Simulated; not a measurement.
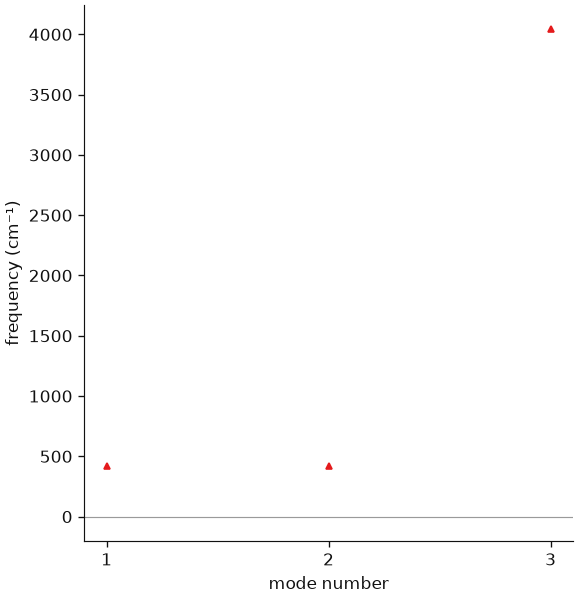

Computed with an electronic-structure code: infrared-active and silent optical phonons at the zone centre of an insulator with atoms at rest in the given cell, intensity summed over the level, zero macroscopic field, imaginary frequencies are negative; PAW. Level: LDA, no spin polarisation.

| setting | value |
| --- | --- |
| wave cutoff | 420 eV |
| k mesh | 12×12×12 |
| occupations | fixed |
| pressure | 40 GPa |

The given structure:
```
CELL_PARAMETERS angstrom
-1.02640 1.02640 1.47093
1.02640 -1.02640 1.47093
1.02640 1.02640 -1.47093
ATOMIC_POSITIONS crystal
H 0.87099 0.87099 0.00000
H 0.12901 0.12901 0.00000
```

**Figure.** Zone-centre optical phonon frequencies (the three acoustic modes are left out) for H, space group I4/mmm (No. 139).

No frequency is imaginary, so the structure is stable to these displacements (zone-boundary modes weren't tested here). The highest mode lies at 4043.0 cm⁻¹. The optical modes lie at 419.1 (×2), 4043.0 cm⁻¹.

Caveats: response not fully shown to be converged on the k mesh.

Timing: the LDA phonon run behind this took 15 s (wall time) on one thread (processor not recorded). The program was a development build.
